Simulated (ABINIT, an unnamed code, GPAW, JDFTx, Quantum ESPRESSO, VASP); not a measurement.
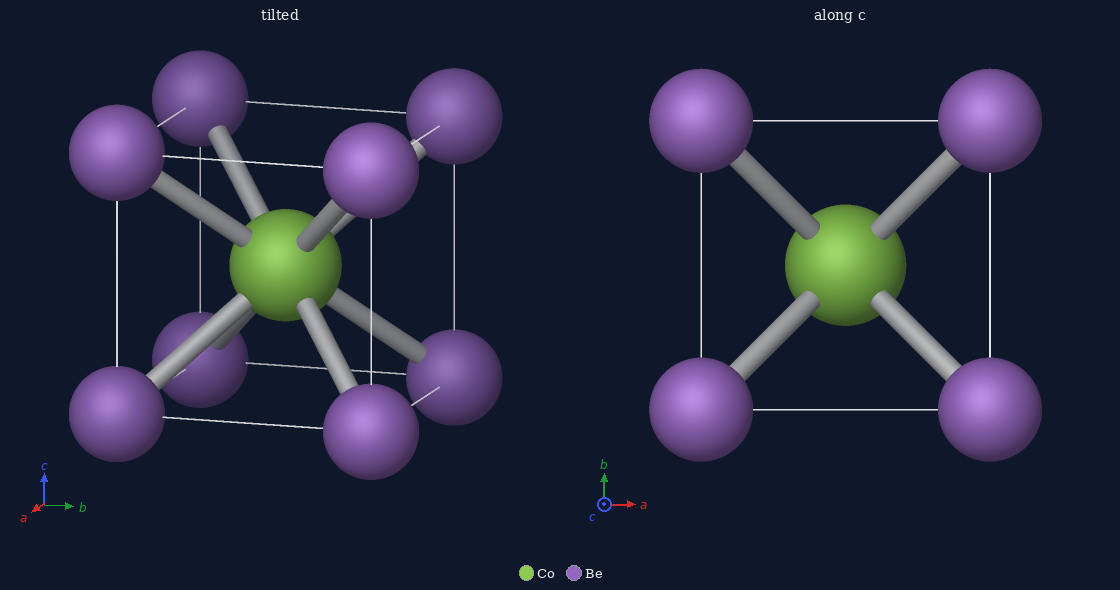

BeCo, caesium chloride (CsCl, B2) type, space group Pm-3m (No. 221), a = 2.606 Å, b = 2.606 Å, c = 2.606 Å, α = 90.00°, β = 90.00°, γ = 90.00° (8.85 Å³/atom). The figure gives a ball-and-stick picture of the atoms, viewed slightly off an axis and along the c axis. Atoms at the boundary of the conventional unit cell (the box) are drawn once for each face, edge or corner they touch. The cell is a structure as deposited in the Crystallography Open Database.

The cell was scaled uniformly, at fixed shape and fractional positions, in six programs or potential sets. Alike in all runs: functional PBE; k mesh 10 × 10 × 10 on the run's cell of 2 atoms; occupations fermi-dirac, width 0.05 eV; collinear spin, ferromagnetic start; no spin-orbit coupling.

Energies from JDFTx (PseudoDojo 0.5 standard):

| volume (Å³/atom) | E − E(lowest point) (meV/atom) |
| --- | --- |
| 8.318 | 13.80 |
| 8.495 | 4.35 |
| 8.672 | 0.00 |
| 8.849 | 0.24 |
| 9.026 | 4.61 |
| 9.203 | 12.69 |
| 9.380 | 24.12 |

What equilibrium volume and bulk modulus do these points give?

V0 = 8.75 Å³/atom (a0 = 2.596 Å), B0 = 196 GPa and B0′ = 4.2. V0 lies 1.1 % below the volume of the cell as given.

The same fit in all programs:

| program | V0 (Å³/atom) | a0 (Å) | B0 (GPa) | B0′ |
| --- | --- | --- | --- | --- |
| JDFTx (PseudoDojo 0.5 standard) | 8.75 | 2.596 | 196 | 4.2 |
| Quantum ESPRESSO (SSSP 1.3 efficiency) | 8.73 | 2.594 | 196 | 4.2 |
| GPAW (PAW data 1.2.1) | 8.81 | 2.602 | 196 | 4.2 |
| ABINIT (JTH PAW PBE v2.0) | 8.73 | 2.594 | 195 | 4.1 |
| VASP (PBE potentials, release 64 Co, Be) | 8.71 | 2.592 | 195 | 4.2 |
| unnamed-code LAPW (all-electron) | ? | ? | ? | ? |

What does unnamed-code LAPW (all-electron) give?

V0 = 8.72 Å³/atom, a0 = 2.593 Å, B0 = 196 GPa and B0′ = 4.2. The other rows span 8.71 to 8.81 Å³/atom and 195 to 196 GPa.

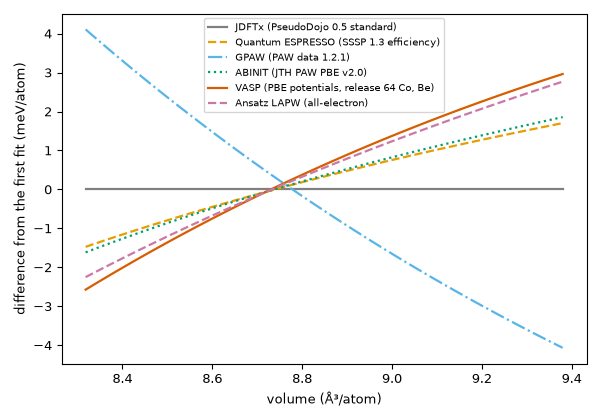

Each fitted curve, counted from its own minimum, less that of JDFTx (PseudoDojo 0.5 standard). With one functional throughout, the spread comes from potentials, basis sets and numerical settings; B0′ is uncertain by a few tenths over so narrow a range. Each run keeps the magnetic state that it reached from a ferromagnetic start.

Wall-clock times with 2 atoms in the input: PBE equation of state in the unnamed code, 2.9 min on 2 threads. The hosts were shared with other jobs. The unnamed code was a development build. The version of Quantum ESPRESSO was 7.5.
